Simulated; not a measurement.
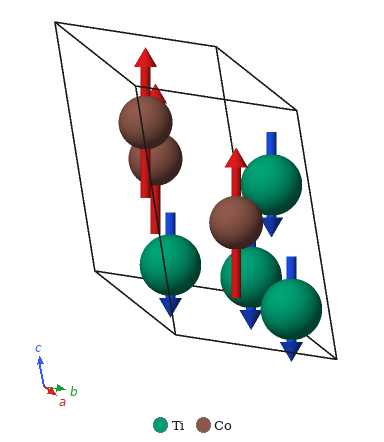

View slightly off an axis, drawn as a spheres-only model. The cell (the run's own, in a reduced setting) is outlined; an atom on or near a face, edge or corner is repeated at each equivalent position. Arrows are the site magnetic moments above 0.25 μB; longer means larger, and red and blue are up and down (without spin-orbit coupling the axis itself is arbitrary).

This is the state reached for Ti2Co. The numbers come from an electronic-structure code, DFT r2SCAN, scalar-relativistic, plane waves, PAW, using cutoff 500 eV, k-points about 0.19 Å⁻¹ apart, Gaussian smearing of 0.05 eV, collinear spins.

Question: Read the magnetic state from the picture.

Answer: Ferrimagnetic (within this cell). Site moments: 4 Ti −0.5 μB and 2 Co +1.9 μB. The net spin moment of the whole cell is 0.8 μB, including what lies between the atoms and on sites without an arrow.

Starting structure: a structure as deposited in the Crystallography Open Database. The cell was then strained or its atoms displaced on purpose. It went into a calculation with the program.

Cost: the r2SCAN single point behind this (6 atoms in its input) needed 71 s (wall time) on 4 threads of Arm Neoverse V1, with a peak memory of 1.1 GiB. Command: `dft run input.yaml --threads 4 --pin off --max-ram 7168MiB --backend cpu --events-out ev --progress --plain --runs-dir out`. The host was shared with other jobs. The program was a development build.
